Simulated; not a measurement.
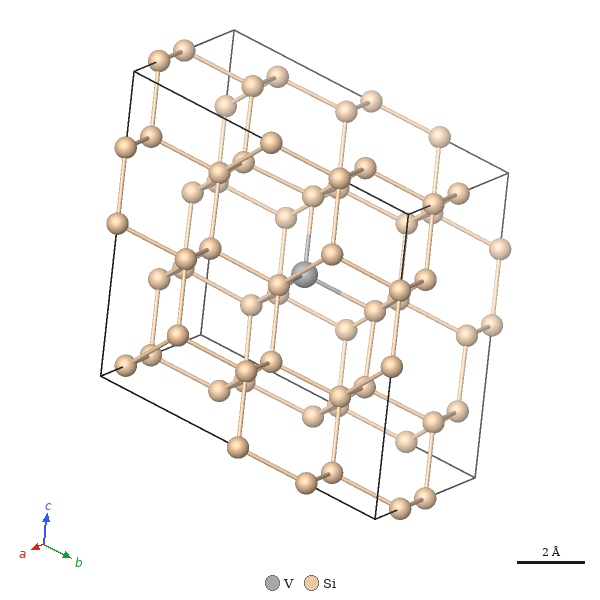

This ball-and-stick model is shown slightly off an axis. Thin lines show the supercell, with boundary atoms drawn in all their periodic places. The host is Si, in a cell of 32 sites, and the cell carries a charge of +1.

Question: How does this supercell depart from the perfect host?

Answer: Vanadium on a silicon site (a substitutional impurity). It is bonded to four Si in a tetrahedral arrangement at about 2.4 Å.

Calculation details: unnamed code, DFT PBEsol, scalar-relativistic, plane waves, PAW; a kinetic-energy cutoff of 420 eV, a 3×3×3 k-point grid, Gaussian smearing of 0.02 eV, collinear spins.

Question: Is the defect spin-polarised?

Answer: No net moment in this solution.

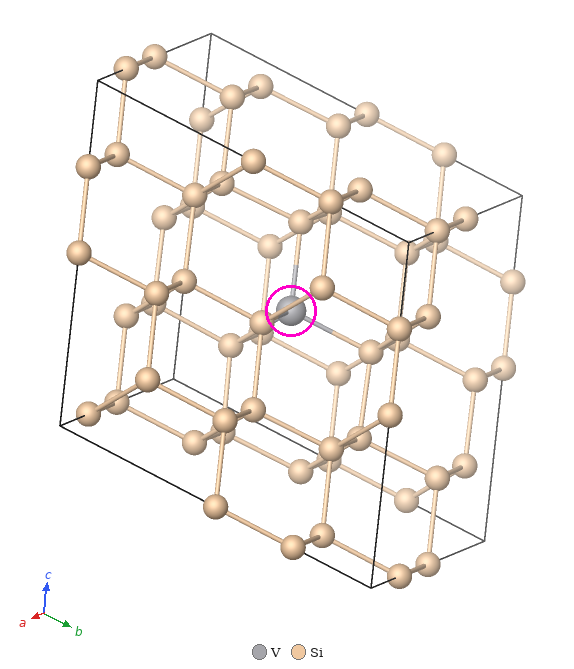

The same cell with a ring at the defect's site.

The atoms were relaxed in the host's cell with DFT PBEsol, scalar-relativistic, plane waves, PAW.

The PBEsol relaxation behind this (32 atoms in its input) took 2.3 min on 4 threads of virtual AMD Turin (Zen 5), with a peak memory of 2.5 GiB. The machine was shared with other jobs. The program was a development build.
